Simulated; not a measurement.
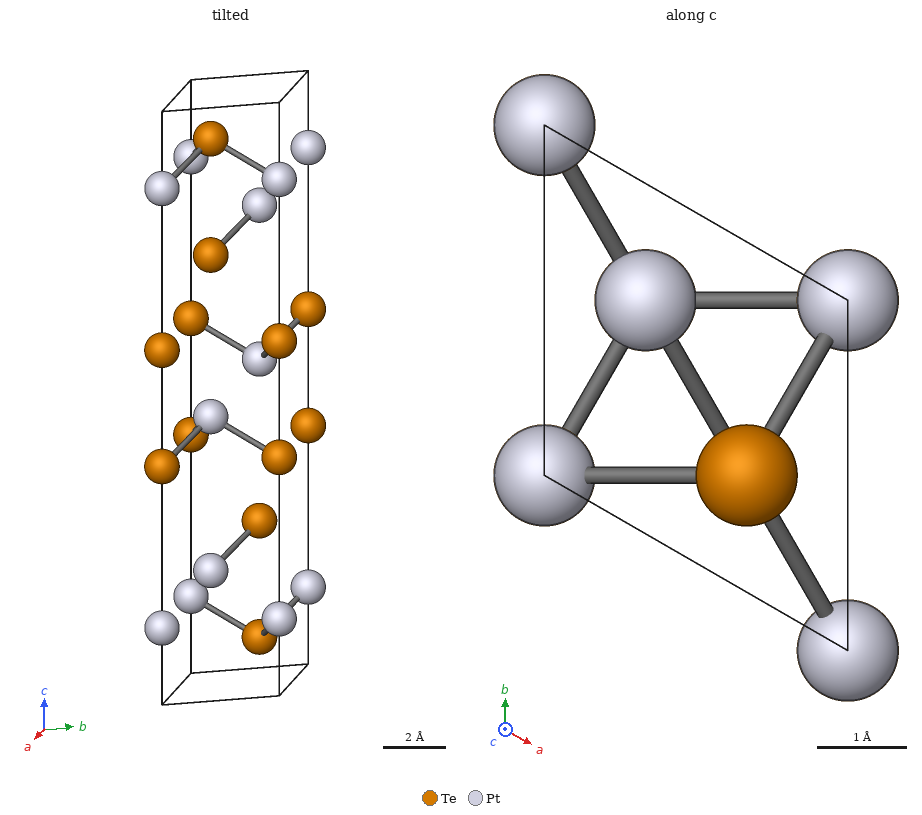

The image is a ball-and-stick drawing of a crystal, viewed slightly off an axis and along the c axis. The frame is the conventional unit cell; atoms at its boundary are shown with their periodic copies.

Lattice: a = 3.963 Å, b = 3.963 Å, c = 19.983 Å, α = 90.00°, β = 90.00°, γ = 120.00°.

Sticks mark Pt–Te up to 3.27 Å (cut-off distances).

Question: What is the chemical formula?

Answer: TePt. The cell holds 6 Te, 6 Pt, counting shared atoms by their share.

Question: What lattice type does the structure have?

Answer: Rhombohedral (trigonal R) lattice; the crystal system is trigonal.

Question: What are the neighbours of Te?

Answer: Three Pt in a trigonal pyramidal arrangement at about 2.6 Å.

Question: How far does the bonding extend?

Answer: The contacts within bonding distance build TePt layers parallel to (001).

The structure comes from a structure as deposited in the Crystallography Open Database. Earlier steps of the study, as a rule a relaxation of our own, may have changed the cell and positions, so they can lie some per cent off the listed ones. It went into a calculation with the program.

Time and hardware: a run of the r2SCAN single point behind this (4 atoms in its input) took 17 s (wall time) on one thread of Intel Xeon Platinum 8259CL (Skylake/Cascade Lake), with a peak memory of 0.68 GiB. The host was shared with other jobs. The program was a development build.
